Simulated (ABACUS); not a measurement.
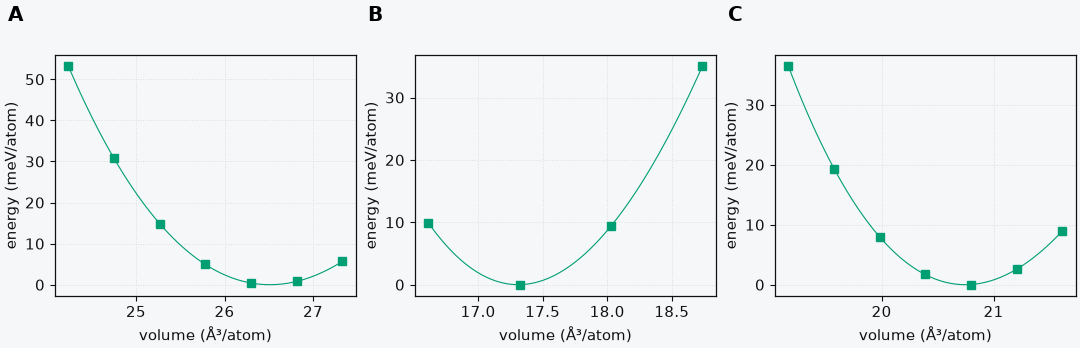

Each panel shows the energy against volume for one of these solids: ScAs, Fm-3m (No. 225); Ti, Im-3m (No. 229); ZrSe₂, P-3m1 (No. 164).

Calculation (ABACUS 3.10.1): DFT in plane waves or numerical atomic orbitals with pseudopotentials, no spin polarisation; energies at scaled volumes of the given cell, shape and fractions fixed, counted from the fit's minimum, third-order Birch-Murnaghan fit. Level: PBE.

**Match the panels to the solids.**

A is ZrSe₂ (energy from 0.38 meV/atom to 53.20 meV/atom, V0 26.51 Å³/atom, B0 75.4 GPa); B is Ti (energy from 0.00 meV/atom to 35.03 meV/atom, V0 17.31 Å³/atom, B0 107 GPa); C is ScAs (energy from 0.00 meV/atom to 36.43 meV/atom, V0 20.75 Å³/atom, B0 84.9 GPa).

For ScAs, limits of the calculation: home made orbitals.

For Ti, limits of the calculation: home made orbitals.

For ZrSe₂, limits of the calculation: home made orbitals; shape and atomic fractions are frozen while scaling, which makes layered, chain and framework solids too stiff.

Cost: 21 timed runs behind this (PBE equation of state) took 4.7 to 89 s of wall time each (median 6 s), on 4 MPI ranks of various AMD EPYC processors. Launch command: `OMP_NUM_THREADS=1 mpirun -np 4 abacus > log`. The hosts were shared with other jobs, which can slow a run.
